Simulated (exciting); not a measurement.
# TaW (Cmmm) in exciting: reference runs

Aim: a first look at TaW with PBEsol, on the cell as given, then over a range of volumes.

Everything below comes from runs of exciting sodium. Logs are shortened: lines on timing, memory, paths and dates and some standing lists are left out, and cuts for length are marked.

**1. The structure**

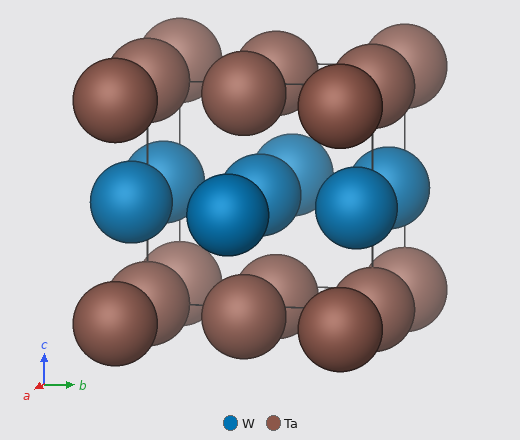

The structure, seen slightly off an axis (tungsten blue, tantalum brown).

The cell comes from a database or a generator and needn't be the stable form of this composition.

**2. Single point, PBEsol**

File input.xml:

```xml
<input>
  <title>TaW</title>
  <structure speciespath="./" tshift="false">
    <crystal scale="1">
      <basevect>3.050261342974 -4.359646357528 0.000000000000</basevect>
      <basevect>3.050261342974 4.359646357528 0.000000000000</basevect>
      <basevect>0.000000000000 0.000000000000 8.544204695218</basevect>
    </crystal>
    <species speciesfile="W.xml" rmt="2.3">
      <atom coord="0.500000000000 0.500000000000 0.500000000000"/>
    </species>
    <species speciesfile="Ta.xml" rmt="2.3">
      <atom coord="0.000000000000 0.000000000000 0.000000000000"/>
    </species>
  </structure>
  <groundstate do="fromscratch" ngridk="10 10 6" rgkmax="9" gmaxvr="14" lmaxapw="10" lmaxmat="10" lmaxvr="8" xctype="GGA_PBE_SOL" stype="Fermi Dirac" swidth="0.00183747" nempty="18" ValenceRelativity="iora*" epsengy="1e-05" epspot="1e-05" maxscl="60" tforce="true" outputlevel="normal"/>
</input>
```

Potentials or basis: all-electron LAPW+lo, shipped species files, valence relativity iora*.

Launch:

```bash
$ OMP_NUM_THREADS=1 exciting_smp
```

INFO.OUT:

```text
================================================================================
EXCITING SODIUM started
[... 10 lines left out ...]

 Lattice vectors (cartesian) :
      3.0502613430     -4.3596463575      0.0000000000
      3.0502613430      4.3596463575      0.0000000000
      0.0000000000      0.0000000000      8.5442046952

 Reciprocal lattice vectors (cartesian) :
      1.0299421264     -0.7206072227      0.0000000000
      1.0299421264      0.7206072227     -0.0000000000
     -0.0000000000      0.0000000000      0.7353739208

 Unit cell volume                           :     227.2427062531
 Brillouin zone volume                      :       1.0915651267

 Species :    1 (W)
     parameters loaded from                 :    W.xml
     name                                   :    tungsten
     nuclear charge                         :     -74.00000000
     electronic charge                      :      74.00000000
     atomic mass                            :  335119.81910000
     muffin-tin radius                      :       2.30000000
     # of radial points in muffin-tin       :     450

     atomic positions (lattice) :
       1 :   0.50000000  0.50000000  0.50000000

 Species :    2 (Ta)
     parameters loaded from                 :    Ta.xml
     name                                   :    tantalum
     nuclear charge                         :     -73.00000000
     electronic charge                      :      73.00000000
     atomic mass                            :  329847.84330000
     muffin-tin radius                      :       2.30000000
     # of radial points in muffin-tin       :     450

     atomic positions (lattice) :
       1 :   0.00000000  0.00000000  0.00000000

 Total number of atoms per unit cell        :       2

 Spin treatment                             :    spin-unpolarised

 Number of Bravais lattice symmetries       :       8
 Number of crystal symmetries               :       8

 k-point grid                               :      10   10    6
 Total number of k-points                   :     124
 k-point set is reduced with crystal symmetries

 R^MT_min * |G+k|_max (rgkmax)              :       9.00000000
 Species with R^MT_min                      :       1 (W)
 Maximum |G+k| for APW functions            :       3.91304348
 Maximum |G| for potential and density      :      14.00000000

 G-vector grid sizes                        :      24    24    40
 Total number of G-vectors                  :   10541

 Maximum angular momentum used for
     APW functions                          :      10
     computing H and O matrix elements      :      10
     potential and density                  :       8
     inner part of muffin-tin               :       2

 Total nuclear charge                       :    -147.00000000
 Total electronic charge                    :     147.00000000
 Total core charge                          :      92.00000000
 Total valence charge                       :      55.00000000

 Number of empty states                     :      18
 Total number of valence states             :      46

 Maximum Hamiltonian size                   :     303
 Maximum number of plane-waves              :     249
 Total number of local-orbitals             :      54

 Exchange-correlation type                  :      22
[... 23 lines left out ...]
+ SCF iteration number :    1                                                  +
++++++++++++++++++++++++++++++++++++++++++++++++++++++++++++++++++++++++++++++++
 Total energy                               :    -31754.66684140
 _______________________________________________________________
 Fermi energy                               :         0.51823151
 Kinetic energy                             :     35759.66106777
 Coulomb energy                             :    -66881.27219193
 Exchange energy                            :      -623.05924812
 Correlation energy                         :        -9.99646912

 DOS at Fermi energy (states/Ha/cell)       :        38.85929592

 Electron charges :
     core                                   :        92.00000000
     core leakage                           :         0.00001490
     valence                                :        55.00000000
     interstitial                           :         5.68286281
     charge in muffin-tin spheres :
                  atom     1     W          :        71.08025348
                  atom     2    Ta          :        70.23688371
     total charge in muffin-tins            :       141.31713719
     total charge                           :       147.00000000

++++++++++++++++++++++++++++++++++++++++++++++++++++++++++++++++++++++++++++++++
+ SCF iteration number :    2                                                  +
++++++++++++++++++++++++++++++++++++++++++++++++++++++++++++++++++++++++++++++++
 Total energy                               :    -31773.82678515
 _______________________________________________________________
 Fermi energy                               :         0.51312870
 Kinetic energy                             :     35748.91017295
 Coulomb energy                             :    -66889.32220389
 Exchange energy                            :      -623.41560710
 Correlation energy                         :        -9.99914712

 DOS at Fermi energy (states/Ha/cell)       :        47.16096696

 Electron charges :
     core                                   :        92.00000000
     core leakage                           :         0.00001443
     valence                                :        55.00000000
     interstitial                           :         5.56693681
     charge in muffin-tin spheres :
                  atom     1     W          :        71.25867954
                  atom     2    Ta          :        70.17438365
     total charge in muffin-tins            :       141.43306319
     total charge                           :       147.00000000
[... 354 lines left out ...]
++++++++++++++++++++++++++++++++++++++++++++++++++++++++++++++++++++++++++++++++
+ SCF iteration number :   15                                                  +
++++++++++++++++++++++++++++++++++++++++++++++++++++++++++++++++++++++++++++++++
 Total energy                               :    -31782.88414963
 _______________________________________________________________
 Fermi energy                               :         0.50742448
 Kinetic energy                             :     35741.88908115
 Coulomb energy                             :    -66891.21793949
 Exchange energy                            :      -623.55514069
 Correlation energy                         :       -10.00015059

 DOS at Fermi energy (states/Ha/cell)       :        47.49002724

 Electron charges :
     core                                   :        92.00000000
     core leakage                           :         0.00001421
     valence                                :        55.00000000
     interstitial                           :         5.45072374
     charge in muffin-tin spheres :
                  atom     1     W          :        71.26853473
                  atom     2    Ta          :        70.28074153
     total charge in muffin-tins            :       141.54927626
     total charge                           :       147.00000000

 RMS change in effective potential (target) :  0.290062E-08  ( 0.100000E-04)
 Absolute change in total energy   (target) :  0.105523E-06  ( 0.100000E-04)
 Charge distance                   (target) :  0.296583E-09  ( 0.100000E-04)
 Abs. change in max-nonIBS-force   (target) :   0.00000      ( 0.500000E-04)

++++++++++++++++++++++++++++++++++++++++++++++++++++++++++++++++++++++++++++++++
| Convergency criteria checked for the last 2 iterations                       +
| Convergence targets achieved. Performing final SCF iteration                 +
++++++++++++++++++++++++++++++++++++++++++++++++++++++++++++++++++++++++++++++++
 Total energy                               :    -31782.88414790
 _______________________________________________________________
 Fermi energy                               :         0.50742448
 Kinetic energy                             :     35741.88908194
 Coulomb energy                             :    -66891.21793860
 Exchange energy                            :      -623.55514065
 Correlation energy                         :       -10.00015059

 DOS at Fermi energy (states/Ha/cell)       :        47.49002563

 Electron charges :
     core                                   :        92.00000000
     core leakage                           :         0.00001421
     valence                                :        55.00000000
     interstitial                           :         5.45072373
     charge in muffin-tin spheres :
                  atom     1     W          :        71.26853473
                  atom     2    Ta          :        70.28074153
     total charge in muffin-tins            :       141.54927627
     total charge                           :       147.00000000

++++++++++++++++++++++++++++++++++++++++++++++++++++++++++++++++++++++++++++++++
+ Self-consistent loop stopped                                                 +
++++++++++++++++++++++++++++++++++++++++++++++++++++++++++++++++++++++++++++++++
 STATE.OUT is written

--------------------------------------------------------------------------------
- Writing atomic positions and forces                                          -
--------------------------------------------------------------------------------

 Atomic positions (lattice) :
 atom     1   W  :     0.50000000    0.50000000    0.50000000
 atom     2  Ta  :     0.00000000    0.00000000    0.00000000

 Total atomic forces including IBS (cartesian) :
 atom     1   W  :     0.00000000    0.00000000    0.00000000
 atom     2  Ta  :     0.00000000    0.00000000    0.00000000

 Atomic force components including IBS (cartesian) :
 atom     1   W  :     0.00000000    0.00000000    0.00000000   HF force
                 :     0.00000000    0.00000000    0.00000000   core correction
                 :     0.00000000    0.00000000    0.00000000   IBS correction
 atom     2  Ta  :     0.00000000    0.00000000    0.00000000   HF force
                 :     0.00000000    0.00000000    0.00000000   core correction
                 :     0.00000000    0.00000000    0.00000000   IBS correction

********************************************************************************
* Groundstate module stopped                                                   *
********************************************************************************

--------------------------------------------------------------------------------
- CAUTION! Warnings have been written in file WARNING.OUT !                    -
--------------------------------------------------------------------------------
================================================================================
| EXCITING SODIUM stopped                                                      =
================================================================================
```

It took 8.2 min on 1 thread of Intel Xeon at 2.50GHz (Skylake/Cascade Lake), shared host; peak memory 0.14 GiB.

What came out:

| Property | Result |
| --- | --- |
| Free energy | -864856.3505 eV |
| Band gap on the k mesh | none (metal or under the smearing width) |
| All electrons inside the program's atomic spheres | W 71.27; Ta 70.28 (radii W 2.3, Ta 2.3 bohr) |

Caveat: the log's total energy holds no entropy term; the free energy is that total less TS from the occupations. The run has no spin-orbit coupling, so splittings on Ta, W are missing.

**3. Equation of state, PBEsol, 15.83 Å³/atom (volume scaled by 0.94)**

File input.xml:

```xml
<input>
  <title>TaW</title>
  <structure speciespath="./" tshift="false">
    <crystal scale="1">
      <basevect>2.987993639601 -4.270649010836 0.000000000000</basevect>
      <basevect>2.987993639601 4.270649010836 0.000000000000</basevect>
      <basevect>0.000000000000 0.000000000000 8.369784229449</basevect>
    </crystal>
    <species speciesfile="W.xml" rmt="2.3">
      <atom coord="0.500000000000 0.500000000000 0.500000000000"/>
    </species>
    <species speciesfile="Ta.xml" rmt="2.3">
      <atom coord="0.000000000000 0.000000000000 0.000000000000"/>
    </species>
  </structure>
  <groundstate do="fromscratch" ngridk="10 10 6" rgkmax="9" gmaxvr="14" lmaxapw="10" lmaxmat="10" lmaxvr="8" xctype="GGA_PBE_SOL" stype="Fermi Dirac" swidth="0.00183747" nempty="18" ValenceRelativity="iora*" epsengy="1e-05" epspot="1e-05" maxscl="60" outputlevel="normal"/>
</input>
```

Potentials or basis: all-electron LAPW+lo, shipped species files, valence relativity iora*.

Launch:

```bash
$ OMP_NUM_THREADS=1 exciting_smp
```

It took 7 min on 1 thread of Intel Xeon at 2.50GHz (Skylake/Cascade Lake), shared host; peak memory 0.14 GiB.

It converged, with:

```yaml
Free_energy: -864856.3108 eV
Band_gap_on_the_k_mesh: none (metal or under the smearing width)
All_electrons_inside_the_program's_atomic_spheres: W 71.37; Ta 70.39 (radii W 2.3, Ta 2.3 bohr)
```

Caveat: the log's total energy holds no entropy term; the free energy is that total less TS from the occupations.

**4. Equation of state, PBEsol, 16.16 Å³/atom (volume scaled by 0.96)**

input.xml, as its differences from that of step 3:

```diff
@@ -4,5 +4,5 @@
     <crystal scale="1">
-      <basevect>2.987993639601 -4.270649010836 0.000000000000</basevect>
-      <basevect>2.987993639601 4.270649010836 0.000000000000</basevect>
-      <basevect>0.000000000000 0.000000000000 8.369784229449</basevect>
+      <basevect>3.009036541621 -4.300724994783 0.000000000000</basevect>
+      <basevect>3.009036541621 4.300724994783 0.000000000000</basevect>
+      <basevect>0.000000000000 0.000000000000 8.428728313883</basevect>
     </crystal>
```

Launch:

```bash
$ OMP_NUM_THREADS=1 exciting_smp
```

It took 6.9 min on 1 thread of Intel Xeon at 2.50GHz (Skylake/Cascade Lake), shared host; peak memory 0.14 GiB.

The run converged. Its results:

```yaml
Free_energy: -864856.3488 eV
Band_gap_on_the_k_mesh: none (metal or under the smearing width)
All_electrons_inside_the_program's_atomic_spheres: W 71.34; Ta 70.35 (radii W 2.3, Ta 2.3 bohr)
```

Caveat: the log's total energy holds no entropy term; the free energy is that total less TS from the occupations.

**5. Equation of state, PBEsol, 16.50 Å³/atom (volume scaled by 0.98)**

input.xml, as its differences from that of step 4:

```diff
@@ -4,5 +4,5 @@
     <crystal scale="1">
-      <basevect>3.009036541621 -4.300724994783 0.000000000000</basevect>
-      <basevect>3.009036541621 4.300724994783 0.000000000000</basevect>
-      <basevect>0.000000000000 0.000000000000 8.428728313883</basevect>
+      <basevect>3.029789173582 -4.330386104288 0.000000000000</basevect>
+      <basevect>3.029789173582 4.330386104288 0.000000000000</basevect>
+      <basevect>0.000000000000 0.000000000000 8.486859311716</basevect>
     </crystal>
```

Launch:

```bash
$ OMP_NUM_THREADS=1 exciting_smp
```

Run time: 6.8 min. Hardware: 1 thread of Intel Xeon at 2.50GHz (Skylake/Cascade Lake), shared host; peak memory 0.14 GiB.

It converged, with:

- Free energy: -864856.3611 eV
- Band gap on the k mesh: none (metal or under the smearing width)
- All electrons inside the program's atomic spheres: W 71.30; Ta 70.31 (radii W 2.3, Ta 2.3 bohr)

Caveat: the log's total energy holds no entropy term; the free energy is that total less TS from the occupations.

**6. Equation of state, PBEsol, 16.84 Å³/atom**

input.xml, as its differences from that of step 5:

```diff
@@ -4,5 +4,5 @@
     <crystal scale="1">
-      <basevect>3.029789173582 -4.330386104288 0.000000000000</basevect>
-      <basevect>3.029789173582 4.330386104288 0.000000000000</basevect>
-      <basevect>0.000000000000 0.000000000000 8.486859311716</basevect>
+      <basevect>3.050261342974 -4.359646357528 0.000000000000</basevect>
+      <basevect>3.050261342974 4.359646357528 0.000000000000</basevect>
+      <basevect>0.000000000000 0.000000000000 8.544204695218</basevect>
     </crystal>
```

Potentials or basis: all-electron LAPW+lo, shipped species files, valence relativity iora*.

Launch:

```bash
$ OMP_NUM_THREADS=1 exciting_smp
```

Run time: 6.7 min. Hardware: 1 thread of Intel Xeon at 2.50GHz (Skylake/Cascade Lake), shared host; peak memory 0.14 GiB.

The run converged. Its results:

| Property | Result |
| --- | --- |
| Free energy | -864856.3505 eV |
| Band gap on the k mesh | none (metal or under the smearing width) |
| All electrons inside the program's atomic spheres | W 71.27; Ta 70.28 (radii W 2.3, Ta 2.3 bohr) |

Caveat: the log's total energy holds no entropy term; the free energy is that total less TS from the occupations.

**7. Equation of state, PBEsol, 17.17 Å³/atom (volume scaled by 1.02)**

input.xml, as its differences from that of step 6:

```diff
@@ -4,5 +4,5 @@
     <crystal scale="1">
-      <basevect>3.050261342974 -4.359646357528 0.000000000000</basevect>
-      <basevect>3.050261342974 4.359646357528 0.000000000000</basevect>
-      <basevect>0.000000000000 0.000000000000 8.544204695218</basevect>
+      <basevect>3.070462337990 -4.388519029074 0.000000000000</basevect>
+      <basevect>3.070462337990 4.388519029074 0.000000000000</basevect>
+      <basevect>0.000000000000 0.000000000000 8.600790481384</basevect>
     </crystal>
```

Launch:

```bash
$ OMP_NUM_THREADS=1 exciting_smp
```

Wall time 7 min (1 thread of Intel Xeon at 2.50GHz (Skylake/Cascade Lake), shared host); peak memory 0.14 GiB.

It converged, with:

```
Free energy                                       : -864856.3203 eV
Band gap on the k mesh                            : none (metal or under the smearing width)
All electrons inside the program's atomic spheres : W 71.24; Ta 70.25 (radii W 2.3, Ta 2.3 bohr)
```

Caveat: the log's total energy holds no entropy term; the free energy is that total less TS from the occupations.

**8. Equation of state, PBEsol, 17.51 Å³/atom (volume scaled by 1.04)**

input.xml, as its differences from that of step 7:

```diff
@@ -4,5 +4,5 @@
     <crystal scale="1">
-      <basevect>3.070462337990 -4.388519029074 0.000000000000</basevect>
-      <basevect>3.070462337990 4.388519029074 0.000000000000</basevect>
-      <basevect>0.000000000000 0.000000000000 8.600790481384</basevect>
+      <basevect>3.090400963808 -4.417016704501 0.000000000000</basevect>
+      <basevect>3.090400963808 4.417016704501 0.000000000000</basevect>
+      <basevect>0.000000000000 0.000000000000 8.656641335108</basevect>
     </crystal>
```

Launch:

```bash
$ OMP_NUM_THREADS=1 exciting_smp
```

Wall time 6.9 min (1 thread of Intel Xeon at 2.50GHz (Skylake/Cascade Lake), shared host); peak memory 0.14 GiB.

It converged, with:

- Free energy: -864856.2716 eV
- Band gap on the k mesh: none (metal or under the smearing width)
- All electrons inside the program's atomic spheres: W 71.21; Ta 70.22 (radii W 2.3, Ta 2.3 bohr)

Caveat: the log's total energy holds no entropy term; the free energy is that total less TS from the occupations.

(Continued in part 2 of 2.)
